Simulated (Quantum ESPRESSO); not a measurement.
# SnO₂: 7 runs along one coordinate

System: SnO₂ (6 atoms in the cell).
Method: Kohn-Sham DFT of a periodic cell, LDA, GBRV 1.5 LDA, no spin polarisation (Quantum ESPRESSO 7.5).

The 7 runs differ only in the geometry, by an even scaling of the cell at fixed fractional positions. The structure derives from an entry of the Crystallography Open Database.

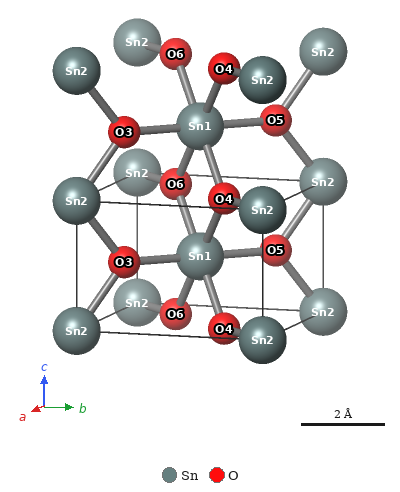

Figure 1. The structure of run 4 (ball-and-stick view of the cell of the calculation, repeated 1 × 1 × 2, seen slightly off an axis; atoms are numbered from 1 in the order of the input).

### Input of run 4
```
&CONTROL
  calculation = 'scf'
  prefix = 'pwscf'
  outdir = './tmp'
  pseudo_dir = './pseudo'
  tstress = .true.
  disk_io = 'nowf'
/
&SYSTEM
  ibrav = 0
  nat = 6
  ntyp = 2
  ecutwfc = 68
  ecutrho = 544
  nbnd = 36
  occupations = 'smearing'
  smearing = 'fd'
  degauss = 0.00367493
/
&ELECTRONS
  conv_thr = 1.2d-09
  electron_maxstep = 120
  mixing_beta = 0.5
/
ATOMIC_SPECIES
Sn   118.7100 sn_lda_v1.4.uspp.F.UPF
O     15.9990 o_lda_v1.2.uspp.F.UPF
CELL_PARAMETERS angstrom
   4.7380000000    0.0000000000    0.0000000000
   0.0000000000    4.7380000000    0.0000000000
   0.0000000000    0.0000000000    3.1865000000
ATOMIC_POSITIONS crystal
Sn     0.5000000000    0.5000000000    0.5000000000
Sn     0.0000000000    0.0000000000    0.0000000000
O      0.8071000000    0.1929000000    0.5000000000
O      0.6929000000    0.6929000000    0.0000000000
O      0.1929000000    0.8071000000    0.5000000000
O      0.3071000000    0.3071000000    0.0000000000
K_POINTS automatic
5 5 7 0 0 0
```

Command:
```bash
OMP_NUM_THREADS=1 mpirun -n 2 pw.x -nk 2 -in pw.in > pw.out
```

Run 5 differs from it as follows:
```diff
-   4.7380000000    0.0000000000    0.0000000000
-   0.0000000000    4.7380000000    0.0000000000
-   0.0000000000    0.0000000000    3.1865000000
+   4.7693783979    0.0000000000    0.0000000000
+   0.0000000000    4.7693783979    0.0000000000
+   0.0000000000    0.0000000000    3.2076032640
```

### Results, with one run withheld

| run | volume per atom (Å³) | free energy per atom, from the lowest run given (meV) | pressure (GPa) | gap on the mesh (eV) |
| --- | --- | --- | --- | --- |
| 1 | 11.207 | 33.00 | 15.38 | 1.90 |
| 2 | 11.445 | 14.18 | 9.60 | 1.64 |
| 3 | 11.684 | 3.48 | 4.47 | 1.39 |
| 4 | 11.922 | 0.00 | −0.11 | 1.15 |
| 5 | 12.161 | ? | ? | ? |
| 6 | 12.399 | 11.57 | −7.78 | 0.71 |
| 7 | 12.637 | 25.30 | −10.98 | 0.50 |

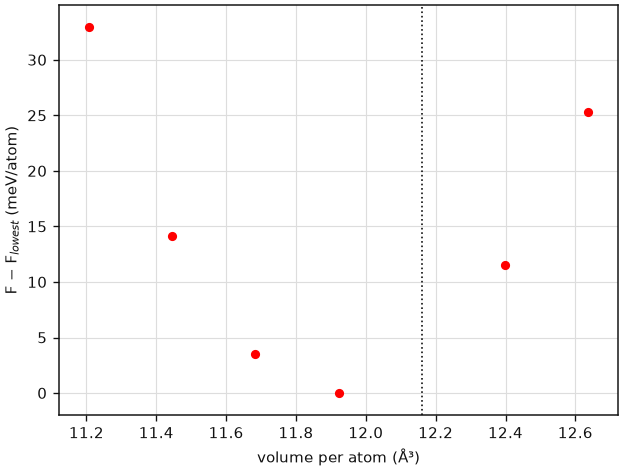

Figure 2. Free energy per atom of the runs given; the dotted line marks run 5.

Estimate the energy of run 5 from the others.

A cubic polynomial in V^(−2/3) (the Birch–Murnaghan form), fitted to the 6 runs given, misses them by at most 0.02 meV per atom. With x = V^(−2/3) − 0.19223 Å⁻², it reads F = 0.21315 + 663.01 x + 4.9314e+05 x² + 1.0826e+06 x³ (meV per atom). At run 5 it gives 2.94 meV per atom, and the run itself gives 2.93. The slope of the fit gives a pressure −dF/dV of −3.98 GPa there, and the run prints −4.17 GPa. The two needn't agree exactly: the fit is approximate, and the printed stress carries an error of its own. The fit has its minimum at 11.928 Å³ per atom, where V d²F/dV² gives 215 GPa. Cell shape and fractional positions are held, so this is the stiffness under even scaling; the relaxed bulk modulus wasn't computed. The gap on the mesh goes, without turning, from 1.90 eV in run 1 to 0.50 eV in run 7; run 5 has 0.92 eV. These are gaps of this functional on this mesh, which can miss the band edges; they aren't the measured gap.

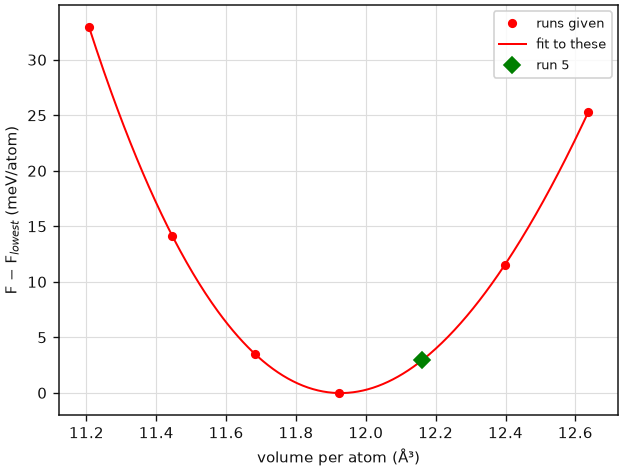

Figure 3. The fit and the withheld run.

### Some lines of the output (run 5)
```
[...]
     number of k points=    24  Fermi-Dirac smearing, width (Ry)=  0.0037
     total energy              =    -446.67560717 Ry
     total energy              =    -447.08074289 Ry
     total energy              =    -447.12943399 Ry
     total energy              =    -447.13063261 Ry
     total energy              =    -447.13088404 Ry
     total energy              =    -447.13090860 Ry
     total energy              =    -447.13091173 Ry
     total energy              =    -447.13091200 Ry
     the Fermi energy is     9.3593 ev
!    total energy              =    -447.13091200 Ry
     The total energy is F=E-TS. E is the sum of the following terms:
     Computing stress (Cartesian axis) and pressure
          total   stress  (Ry/bohr**3)                   (kbar)     P=      -41.69
```

Timing: 7 timed runs behind this (LDA single point; inputs of 6 atoms) took 41 to 47 s of wall time each (median 42 s), on 2 MPI ranks of Arm Neoverse V1. The hosts were shared with other jobs.
